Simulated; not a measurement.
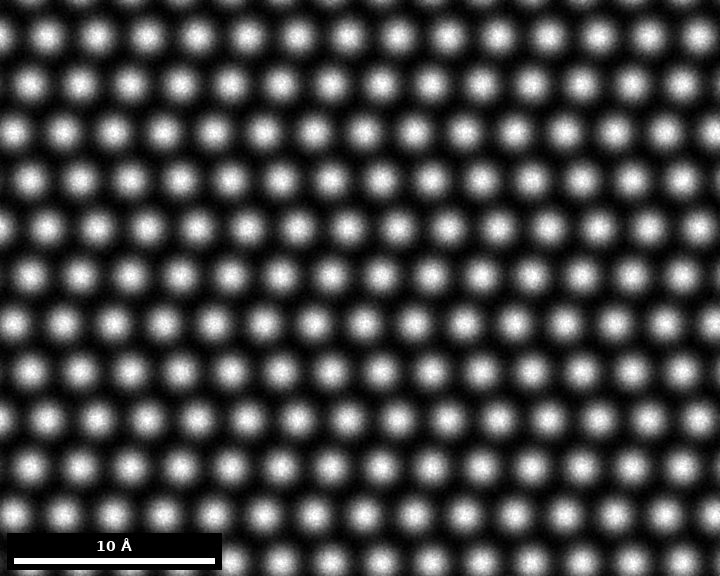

HAADF-like image of Ag (P6_3/mmc, No. 194). Simulated incoherent Z contrast: every atom adds Z^1.7 spread by a probe of 1.30 Å full width; channelling and multiple scattering are left out. Shot noise was added. Structure used: coordinates from a relaxation with DFT, r2SCAN, plane waves (500 eV) with PAW, scalar-relativistic.

```cif
data_structure
_symmetry_space_group_name_H-M 'P 1'
_symmetry_Int_Tables_number 1
_cell_length_a 2.8906
_cell_length_b 2.8906
_cell_length_c 9.5577
_cell_angle_alpha 90.000
_cell_angle_beta 90.000
_cell_angle_gamma 120.000
_cell_volume 69.16
loop_
_atom_site_label
_atom_site_type_symbol
_atom_site_fract_x
_atom_site_fract_y
_atom_site_fract_z
_atom_site_occupancy
Ag1 Ag 0.33333 0.66667 0.25000 1
Ag2 Ag 0.66667 0.33333 0.75000 1
Ag3 Ag 0.00000 0.00000 0.00000 1
Ag4 Ag 0.00000 0.00000 0.50000 1
```

**Which beam direction gives this image, [211], [001], [421] or [100]? (Directions equivalent by symmetry count as one.)**

[100]. The projected cells are 2.65 × 2.65 Å, 114° for [211]; 2.89 × 2.89 Å, 120° for [001]; 2.25 × 2.25 Å, 100° for [421]; 2.50 × 9.56 Å, 90° for [100], and the image repeats as the [100] one does.

Timing: the r2SCAN relaxation behind this (4 atoms in its input) took 1.8 min (wall time) on one thread of Intel Xeon Platinum 8259CL (Skylake/Cascade Lake). The command was `dft run input.yaml --threads 1 --pin off --max-ram 3584MiB --backend cpu --events-out ev --progress --plain --runs-dir out`. The host was shared, so the time is rough. The program was a development build.
